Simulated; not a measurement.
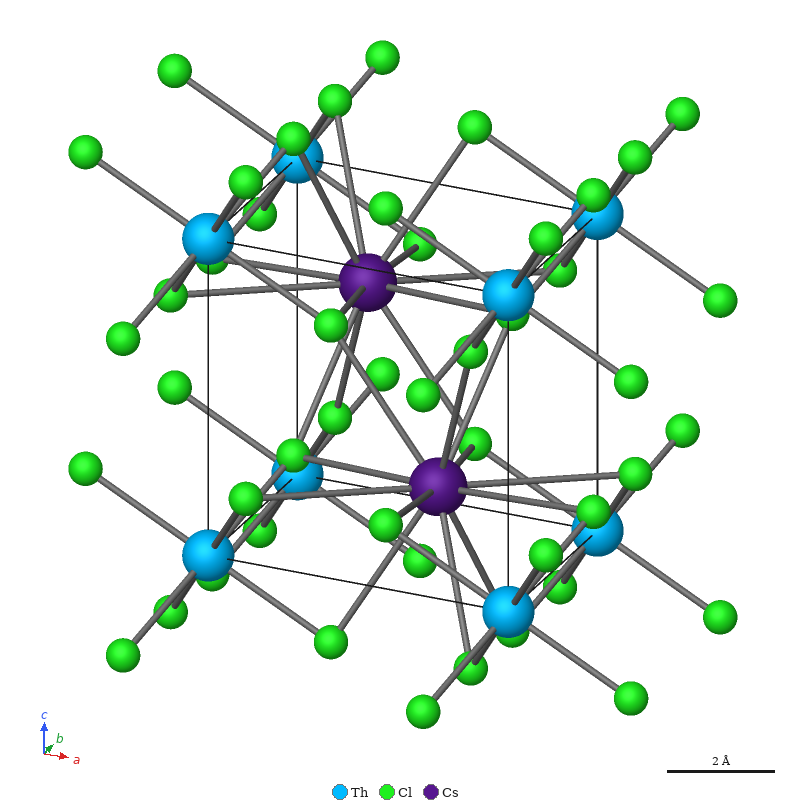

An orthographic ball-and-stick view of the structure, slightly off an axis. The simulation cell is drawn as a box. Some atoms of the next cells are drawn as well.

```
CELL_PARAMETERS angstrom
7.66082 0.00000 0.00000
-3.83041 6.63447 0.00000
0.00000 0.00000 6.07513
ATOMIC_POSITIONS crystal
Th 0.00000 0.00000 0.00000
Cl 0.17800 0.82200 0.25600
Cl 0.17800 0.35600 0.25600
Cl 0.64400 0.82200 0.25600
Cl 0.82200 0.17800 0.74400
Cl 0.35600 0.17800 0.74400
Cl 0.82200 0.64400 0.74400
Cs 0.33330 0.66670 0.75000
Cs 0.66670 0.33330 0.25000
```

Computational set-up: DFT, PAW plane waves, PBE, wavefunction cutoff 420 eV, a 4×4×4 sampling of the Brillouin zone, Fermi-Dirac smearing of 0.1 eV, no spin polarisation.

### State the Bader charges by element.

Cs +0.88 e; Th +2.52 e; Cl -0.71 e.

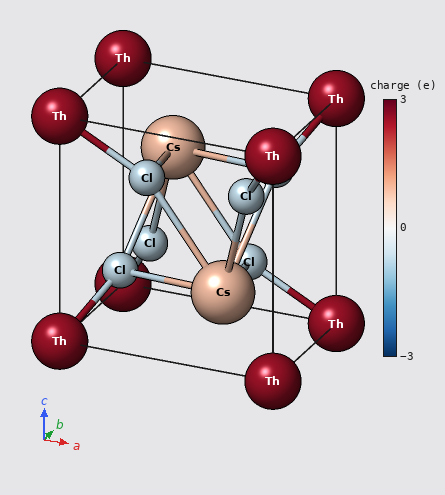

The atoms coloured by those charges.

What is drawn is a structure as deposited in the Crystallography Open Database, scaled to 101.9 % of the listed volume; it hasn't been relaxed. A calculation with the program used it as input.

At this level of theory the cell isn't at rest (force components up to 1.1 eV/Å), so its distances can differ from those at equilibrium, the more so the softer the solid.

Timing: the run behind this (9 atoms in its input) needed 93 s of wall time on one thread (processor not recorded). The program was a development build.
